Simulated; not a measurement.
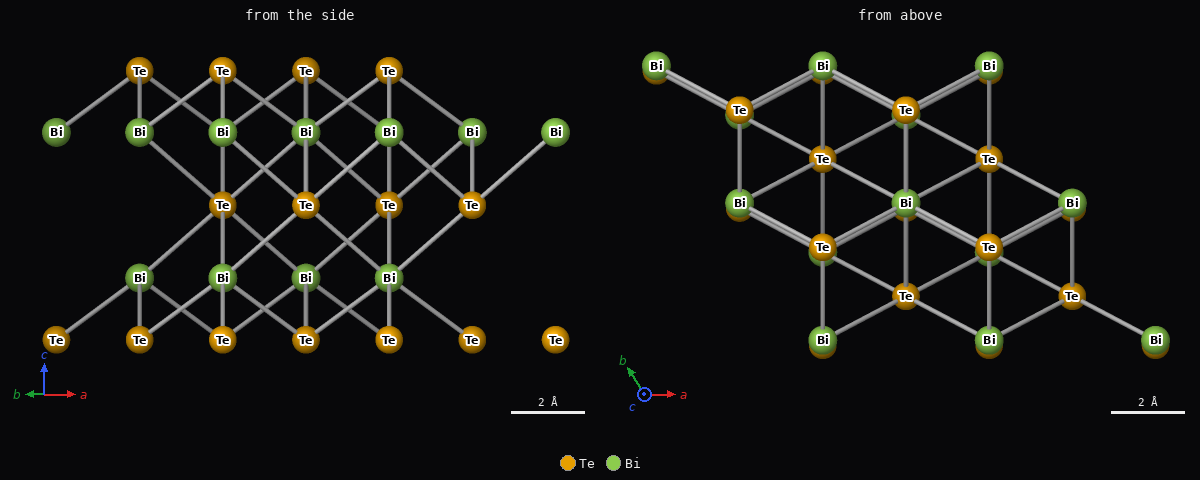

A ball-and-stick picture of a periodic slab, seen from the side and from above. The surface normal points up in side views; the vacuum is left out. 2×2 cells are drawn in the plane, with atoms at the edges repeated.

The cell holds 2 Bi, 3 Te.

Question: Which atoms form the outer planes?

Answer: The top face ends in Te, the bottom face in Te. The two faces are alike.

Question: What height do the atoms span?

Answer: About 7 Å from the lowest to the highest atom.

Question: Name the atomic layers in order from the top face down.

Answer: Five planes: Te / Bi / Te / Bi / Te.

Question: Describe the bonding.

Answer: The coordination shell of Bi holds six Te in a distorted octahedral arrangement at about 3.1 to 3.3 Å. Te takes two kinds of site: two a cell with three Bi in a trigonal pyramidal arrangement at about 3.1 Å; one a cell with six Bi in an octahedral arrangement at about 3.2 Å. The contacts within bonding distance build Bi2Te3 layers parallel to the surface.

The model was built from a structure based on an entry of the Crystallography Open Database, from which a slab or single sheet was cut. The cell was then strained or its atoms displaced on purpose. The atoms were relaxed in a fixed cell with DFT PBE+D3(BJ), scalar-relativistic, plane waves, PAW.

Timing: the PBE+D3(BJ) relaxation behind this (5 atoms in its input) took 44 s of wall time on 4 threads of Arm Neoverse V1, with a peak memory of 1.4 GiB. The command was `dft run input.yaml --threads 4 --pin off --max-ram 10240MiB --backend cpu --events-out ev --progress --plain --runs-dir out`. The host was shared, and the program was a development build.
